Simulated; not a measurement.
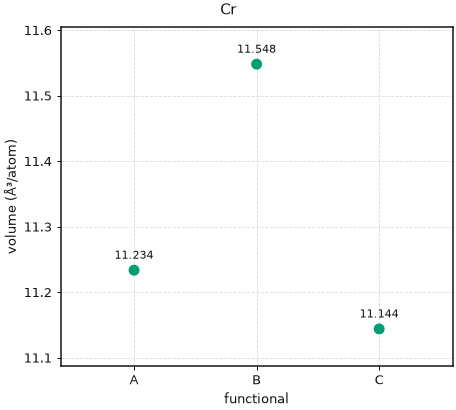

The plot gives the computed volume by functional for Cr, space group Im-3m (No. 229). The labels are replaced by letters. In alphabetical order the cases are: PBE; PBE+D3(BJ); PBEsol.

The cell holds 1 atoms.

Method: volume and cell lengths of one structure relaxed by several density functionals; plane waves with PAW datasets, Γ-centred k mesh. All runs: no spin polarisation.

- occupations: Gaussian
- smearing width: 0.1 eV

The space group named is that of the starting cell.

### Which letter stands for which functional?

A: PBE+D3(BJ) (11.2 Å³/atom); B: PBE (11.5 Å³/atom); C: PBEsol (11.1 Å³/atom).

Caveats: no spin polarisation, a magnetic state may lie lower.

Run times: 3 of the runs behind this took 7.5 to 9.3 s of wall time each, on one thread of Arm Neoverse V2. The hosts were shared with other jobs. The program was a development build.
